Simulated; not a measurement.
Single-point calculation, with input and output: Sn16BO31 (part 2 of 2)

Continued. System: Sn16BO31 (defect cell, 48 atoms in the cell). Method: DFT PBE, scalar-relativistic, plane waves, PAW, spin-polarised; cutoff 420 eV, 2×2×1 k-mesh, Gaussian smearing of 0.05 eV, collinear spins. The structure derives from a Materials Project entry.

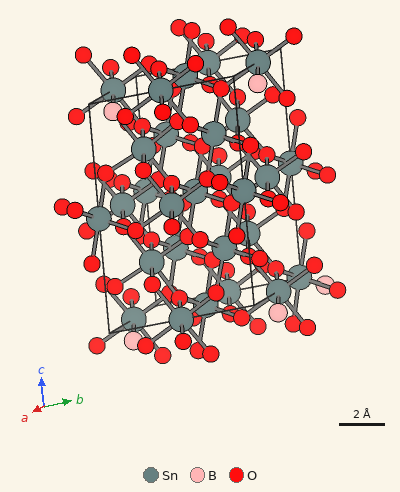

Fig. 1: The input geometry (ball-and-stick view of the cell of the calculation, seen slightly off an axis; bonded neighbours outside the cell are drawn too). An atom can appear more than once, as a periodic image.

Log, continued
```
  k-point 0 ↑: bands = ["-12.2808", "-12.2181", "-12.2015", "-12.1419", "-12.0853", "-12.0425", "-12.0137", "-11.9871", "-11.9601", "-11.9363", "-11.8913", "-11.8718", "-11.8330", "-11.7857", "-11.7567", "-11.6365", "-11.6150", "-11.5724", "-11.5558", "-11.5326", "-11.5185", "-11.4952", "-11.4163", "-11.4041", "-11.3956", "-11.3886", "-11.3794", "-11.3679", "-11.3532", "-11.3493", "-11.3299", "-11.3237", "-11.3179", "-11.3121", "-11.3085", "-11.3045", "-11.2913", "-11.2717", "-11.2705", "-11.2680",
      "-11.2615", "-11.2600", "-11.2569", "-11.2518", "-11.2508", "-11.2489", "-11.2414", "-11.2385", "-11.2364", "-11.2296", "-11.2220", "-11.2196", "-11.2161", "-11.2139", "-11.2122", "-11.2093", "-11.1925", "-11.1859", "-11.1829", "-11.1756", "-11.1744", "-11.1669", "-11.1654", "-11.1570", "-11.1547", "-11.1357", "-11.1349", "-11.1325", "-11.1294", "-11.1239", "-11.1124", "-11.1097", "-11.1016", "-11.0981", "-11.0689", "-11.0397", "-11.0308", "-10.9455", "-10.8938", "-10.8677",
      "-9.8740", "-9.3796", "-9.2723", "-8.6739", "-8.6572", "-8.5916", "-8.5597", "-8.5437", "-8.4725", "-8.4144", "-8.3662", "-8.2921", "-8.2781", "-8.2182", "-8.1526", "-8.1073", "-8.0764", "-7.9927", "-7.6499", "-7.3736", "-7.3031", "-7.2076", "-7.1959", "-7.1305", "-6.9938", "-6.8421", "-6.7973", "-6.7436", "-6.6769", "-6.6131", "-6.5756", "0.5456", "0.9709", "1.2764", "1.4846", "1.9089", "1.9540", "2.0909", "2.1020", "2.1443",
      "2.2180", "2.2790", "2.6881", "3.1917", "3.4103", "3.4145", "3.4922", "3.5091", "3.6465", "3.8215", "3.9914", "4.1781", "4.2535", "4.4048", "4.4775", "4.5862", "4.6059", "4.6498", "4.7669", "4.7914", "4.8140", "4.8180", "4.8520", "4.8740", "5.0009", "5.0560", "5.1081", "5.2181", "5.3985", "5.4819", "5.5462", "5.6147", "5.7713", "5.7771", "5.8316", "5.9102", "5.9460", "6.0123", "6.1148", "6.3620",
      "6.4264", "6.8105", "6.8512", "6.8515", "6.8902", "6.9123", "6.9315", "6.9702", "6.9851", "7.0283", "7.0333", "7.0493", "7.1008", "7.2220", "7.2295", "7.2557", "7.3750", "7.4288", "7.5243", "7.5541", "7.5621", "7.5835", "7.6190", "7.6394", "7.6529", "7.6748", "7.7952", "7.8392", "7.8688", "7.8972", "7.9239", "7.9301", "7.9444", "7.9524", "7.9885", "8.0172", "8.0337", "8.0504", "8.0690", "8.0954",
      "8.1132", "8.1344", "8.2666", "8.3536", "8.7118", "9.2994", "9.3824", "9.8723", "11.1303", "12.6906", "12.7330", "13.1865", "13.2861", "13.6065", "13.6354", "13.7881", "13.8341", "14.5804", "14.6319", "14.6652", "14.7244", "14.7763", "14.8125", "14.9249", "15.1263"]
  k-point 1 ↑: bands = ["-12.2506", "-12.0998", "-12.0857", "-12.0693", "-12.0452", "-12.0381", "-12.0334", "-12.0153", "-12.0015", "-11.9452", "-11.9385", "-11.8189", "-11.8008", "-11.7565", "-11.6738", "-11.6669", "-11.6444", "-11.5906", "-11.5773", "-11.5446", "-11.5083", "-11.5026", "-11.4809", "-11.4490", "-11.4418", "-11.4252", "-11.4073", "-11.4007", "-11.3960", "-11.3762", "-11.3681", "-11.3489", "-11.3444", "-11.3263", "-11.3250", "-11.2920", "-11.2827", "-11.2755", "-11.2719", "-11.2655",
      "-11.2629", "-11.2581", "-11.2562", "-11.2539", "-11.2521", "-11.2513", "-11.2463", "-11.2450", "-11.2365", "-11.2312", "-11.2259", "-11.2232", "-11.2110", "-11.2076", "-11.2068", "-11.2066", "-11.2009", "-11.1902", "-11.1874", "-11.1824", "-11.1738", "-11.1699", "-11.1668", "-11.1636", "-11.1597", "-11.1447", "-11.1395", "-11.1375", "-11.1324", "-11.1249", "-11.1188", "-11.1126", "-11.1099", "-11.0949", "-11.0879", "-11.0412", "-11.0315", "-10.9537", "-10.8939", "-10.8678",
      "-9.5722", "-9.5133", "-9.1357", "-9.1264", "-8.9730", "-8.7623", "-8.6396", "-8.5376", "-8.3983", "-8.3399", "-8.2782", "-8.2601", "-8.2065", "-8.0611", "-7.9852", "-7.8937", "-7.7871", "-7.7525", "-7.7406", "-7.5313", "-7.1608", "-7.0967", "-7.0918", "-7.0662", "-6.9608", "-6.9479", "-6.8409", "-6.7996", "-6.7891", "-6.7681", "-6.7230", "0.7166", "1.3187", "1.3214", "1.4249", "1.4931", "1.5324", "1.6826", "1.9497", "2.0330",
      "2.0744", "2.2450", "2.5945", "2.7393", "3.1551", "3.4774", "3.6823", "3.8282", "3.8845", "3.9873", "4.2137", "4.2447", "4.4376", "4.4858", "4.5859", "4.6248", "4.6898", "4.7344", "4.7928", "4.8498", "4.8859", "4.9465", "4.9874", "5.1124", "5.1674", "5.2168", "5.3426", "5.3559", "5.4457", "5.4879", "5.5088", "5.6061", "5.6661", "5.6936", "5.8863", "6.0983", "6.1845", "6.2160", "6.3167", "6.4509",
      "6.4733", "6.5387", "6.5485", "6.5845", "6.6813", "6.7467", "6.8148", "6.9365", "7.0217", "7.0474", "7.0639", "7.1264", "7.1384", "7.2624", "7.3141", "7.3237", "7.3348", "7.4002", "7.4251", "7.4645", "7.5062", "7.5268", "7.5731", "7.5795", "7.6127", "7.6581", "7.6745", "7.7348", "7.7590", "7.7809", "7.7959", "7.8170", "7.8727", "7.9129", "7.9735", "7.9863", "8.0265", "8.0391", "8.0494", "8.0695",
      "8.0878", "8.1555", "8.2608", "8.3473", "8.4497", "9.1581", "9.4023", "10.8967", "11.7675", "11.8531", "12.6844", "12.7582", "13.5874", "13.6455", "13.6870", "13.7156", "13.8388", "13.9169", "14.1580", "14.2140", "14.3683", "14.5298", "14.9115", "15.1988", "15.7631"]
  k-point 2 ↑: bands = ["-12.1758", "-12.1444", "-12.1303", "-12.0912", "-12.0679", "-12.0552", "-12.0006", "-11.9856", "-11.9575", "-11.9319", "-11.9033", "-11.8811", "-11.8338", "-11.7989", "-11.7231", "-11.6476", "-11.6310", "-11.6176", "-11.5916", "-11.5273", "-11.5126", "-11.4887", "-11.4560", "-11.4384", "-11.4353", "-11.4320", "-11.4277", "-11.3915", "-11.3835", "-11.3630", "-11.3505", "-11.3268", "-11.3177", "-11.3129", "-11.3073", "-11.2987", "-11.2916", "-11.2806", "-11.2748", "-11.2685",
      "-11.2682", "-11.2599", "-11.2589", "-11.2516", "-11.2507", "-11.2481", "-11.2474", "-11.2421", "-11.2348", "-11.2296", "-11.2244", "-11.2216", "-11.2190", "-11.2159", "-11.2096", "-11.2078", "-11.2057", "-11.1909", "-11.1847", "-11.1785", "-11.1758", "-11.1672", "-11.1663", "-11.1647", "-11.1596", "-11.1480", "-11.1386", "-11.1381", "-11.1340", "-11.1259", "-11.1241", "-11.1144", "-11.1102", "-11.0902", "-11.0828", "-11.0429", "-11.0311", "-10.9530", "-10.8942", "-10.8696",
      "-9.5849", "-9.5029", "-9.1610", "-9.0360", "-8.8971", "-8.8405", "-8.6244", "-8.5894", "-8.4701", "-8.3820", "-8.2938", "-8.1955", "-8.1622", "-8.0793", "-8.0056", "-7.9082", "-7.8350", "-7.7703", "-7.6733", "-7.4641", "-7.1997", "-7.1635", "-7.0980", "-7.0168", "-6.9983", "-6.9257", "-6.8684", "-6.8128", "-6.7774", "-6.7207", "-6.6995", "0.6532", "1.3375", "1.3582", "1.4234", "1.4502", "1.5303", "1.6910", "1.9374", "1.9546",
      "2.1696", "2.5208", "2.5953", "3.0010", "3.1221", "3.2175", "3.7592", "3.7756", "3.8257", "3.9370", "4.1384", "4.1566", "4.4607", "4.4802", "4.5222", "4.6425", "4.6644", "4.7406", "4.7863", "4.8447", "4.9038", "4.9206", "5.0064", "5.0488", "5.1291", "5.2118", "5.3791", "5.3944", "5.4243", "5.4794", "5.5517", "5.6078", "5.6646", "5.7719", "5.8779", "6.0084", "6.1381", "6.1845", "6.2935", "6.3308",
      "6.4690", "6.4851", "6.5556", "6.6260", "6.7837", "6.7999", "6.8292", "6.9628", "7.0547", "7.0636", "7.0983", "7.1314", "7.1978", "7.2231", "7.2489", "7.3419", "7.3588", "7.3742", "7.4150", "7.4427", "7.4794", "7.5088", "7.5600", "7.5905", "7.6227", "7.6808", "7.7099", "7.7200", "7.7555", "7.7701", "7.8182", "7.8491", "7.8999", "7.9360", "7.9587", "7.9810", "8.0107", "8.0308", "8.0550", "8.0659",
      "8.1052", "8.2395", "8.3162", "8.4020", "8.4666", "9.0607", "9.2836", "11.0733", "11.8017", "11.8361", "12.7030", "12.9112", "13.5908", "13.6021", "13.6508", "13.7372", "13.7985", "13.9261", "14.0672", "14.1547", "14.3570", "14.5691", "14.8239", "14.9668", "15.7431"]
  k-point 3 ↓: bands = ["-12.1548", "-12.0708", "-12.0353", "-12.0128", "-11.9750", "-11.9672", "-11.9486", "-11.9391", "-11.9251", "-11.9036", "-11.8788", "-11.8764", "-11.8503", "-11.8043", "-11.7491", "-11.7248", "-11.6572", "-11.6355", "-11.6240", "-11.6044", "-11.5683", "-11.5618", "-11.5512", "-11.5079", "-11.4864", "-11.4096", "-11.3995", "-11.3909", "-11.3880", "-11.3678", "-11.3389", "-11.3297", "-11.3268", "-11.3139", "-11.3098", "-11.3004", "-11.2941", "-11.2859", "-11.2789", "-11.2741",
      "-11.2678", "-11.2603", "-11.2550", "-11.2533", "-11.2510", "-11.2498", "-11.2476", "-11.2415", "-11.2386", "-11.2261", "-11.2225", "-11.2217", "-11.2182", "-11.2132", "-11.2114", "-11.2080", "-11.2057", "-11.1971", "-11.1891", "-11.1867", "-11.1744", "-11.1692", "-11.1511", "-11.1483", "-11.1449", "-11.1366", "-11.1343", "-11.1324", "-11.1286", "-11.1203", "-11.1135", "-11.1113", "-11.1104", "-11.1027", "-11.0896", "-11.0428", "-11.0329", "-10.9506", "-10.8966", "-10.8688",
      "-9.3651", "-9.3210", "-9.2462", "-9.1717", "-9.0958", "-8.9611", "-8.6414", "-8.5410", "-8.5252", "-8.4643", "-8.2960", "-8.1883", "-8.1133", "-8.0246", "-7.9712", "-7.6991", "-7.3486", "-7.3231", "-7.2913", "-7.2365", "-7.2173", "-7.2038", "-7.1892", "-7.1623", "-7.0549", "-7.0220", "-6.9369", "-6.8978", "-6.8739", "-6.8114", "-6.7762", "0.9643", "1.0649", "1.0763", "1.3005", "1.5031", "1.7935", "1.8428", "2.1405", "2.2148",
      "2.2248", "2.3170", "2.3806", "2.4097", "2.5844", "3.1900", "3.7814", "3.8767", "4.0039", "4.0266", "4.1855", "4.2244", "4.4374", "4.4959", "4.6044", "4.6129", "4.6648", "4.7193", "4.7834", "4.8103", "5.1498", "5.2961", "5.4079", "5.4869", "5.5188", "5.5673", "5.7132", "5.7381", "5.7561", "5.8046", "5.8582", "5.8675", "5.9002", "5.9219", "5.9414", "5.9533", "6.1658", "6.1820", "6.2269", "6.2604",
      "6.2982", "6.3360", "6.3583", "6.5471", "6.6051", "6.7674", "6.8136", "6.8626", "6.9102", "6.9166", "6.9434", "7.0085", "7.0097", "7.0535", "7.0682", "7.1894", "7.2597", "7.2627", "7.3849", "7.4885", "7.5074", "7.5411", "7.5925", "7.6147", "7.6285", "7.6365", "7.7120", "7.7163", "7.7628", "7.8418", "7.8619", "7.8699", "7.9282", "7.9563", "8.0017", "8.0121", "8.0542", "8.0935", "8.1214", "8.1420",
      "8.1762", "8.2411", "8.2852", "8.2908", "8.3693", "9.3180", "9.9070", "11.2007", "12.6271", "12.7159", "12.7499", "12.8278", "12.9733", "13.0556", "13.2674", "13.3311", "13.6180", "13.7183", "13.8782", "13.9798", "14.5122", "14.5893", "14.9362", "15.1447", "15.4570"]
--- Löwdin populations: 48 sites ---
  site symbol       q [e]    m [muB]
     0     Sn     12.3830     0.0598
     1     Sn     12.2714     0.0015
     2     Sn     12.2837    -0.0005
     3     Sn     12.2699     0.0011
     4     Sn     12.4055     0.0364
     5     Sn     12.2811    -0.0003
     6     Sn     12.2846    -0.0010
     7     Sn     12.2877    -0.0005
     8     Sn     12.4221    -0.0090
     9     Sn     12.2837    -0.0027
    10     Sn     12.2874    -0.0009
    11     Sn     12.2741    -0.0003
    12     Sn     12.2802    -0.0020
    13     Sn     12.2848    -0.0003
    14     Sn     12.2813    -0.0002
    15     Sn     12.2820    -0.0002
    16      B      3.4280     0.5040
    17      O      6.7927     0.0511
    18      O      6.7982     0.0021
    19      O      6.7992     0.0045
    20      O      6.7989     0.0410
    21      O      6.7975     0.0033
    22      O      6.7957     0.0076
    23      O      6.7972     0.0037
    24      O      6.7875     0.0459
    25      O      6.7973     0.0009
    26      O      6.8004     0.0012
    27      O      6.7970     0.0028
    28      O      6.7911     0.0285
    29      O      6.7988     0.0013
    30      O      6.7947     0.0299
    31      O      6.8024     0.0079
    32      O      6.7870     0.0535
    33      O      6.7966     0.0060
    34      O      6.8021     0.0071
    35      O      6.7979     0.0012
    36      O      6.7921     0.0305
    37      O      6.8004     0.0016
    38      O      6.7978     0.0015
    39      O      6.7952     0.0196
    40      O      6.7924     0.0479
    41      O      6.7891    -0.0001
    42      O      6.7993    -0.0001
    43      O      6.7974     0.0016
    44      O      6.7777    -0.0000
    45      O      6.7981     0.0005
    46      O      6.7970    -0.0000
    47      O      6.7922    -0.0012
  spilling = 0.004960 (of n_electrons = 413.000000)
--- Band densities, each state counted as filled ---
  window                                       electrons  max residual (eV)  cut levels
  e_range: [-0.79, -0.18]            2.000000 + 1.000000             9.3e-7           0
  e_range: [0.18, 0.79]              0.250000 + 1.250000             1.2e-6           0
  e_range: [-0.64, -0.16]            2.000000 + 1.000000             9.3e-7           0
```

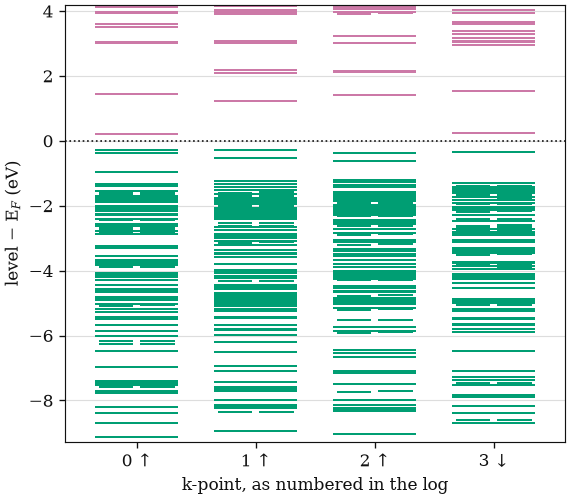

Fig. 2: Kohn–Sham levels near the Fermi level (dotted) at the few k-points that the log prints; levels within 0.02 eV of each other stand side by side. Among these points the highest filled and lowest empty levels are 0.47 eV apart; the gap on the full mesh, 0.38 eV, has an edge at a point that isn't printed.

Key numbers

| quantity | value |
| --- | --- |
| outcome | converged |
| electrons treated | 413 |
| free energy | −114127.2058 eV |
| Fermi energy | 9.673 eV |
| gap on the k-point mesh | 0.38 eV |
| net moment of the cell | 1.00 μB |
| integrated absolute moment | 1.09 μB |
| largest force (length of the vector) | 0.073 eV/Å |
| hardware | 4 threads of Arm Neoverse V2, 24 GiB of memory available, shared host |
| wall time | 1.9 min (CPU time 7.6 min) |
| peak memory | 3.6 GiB |

Notes on the run: the state was not tested for a lower one.
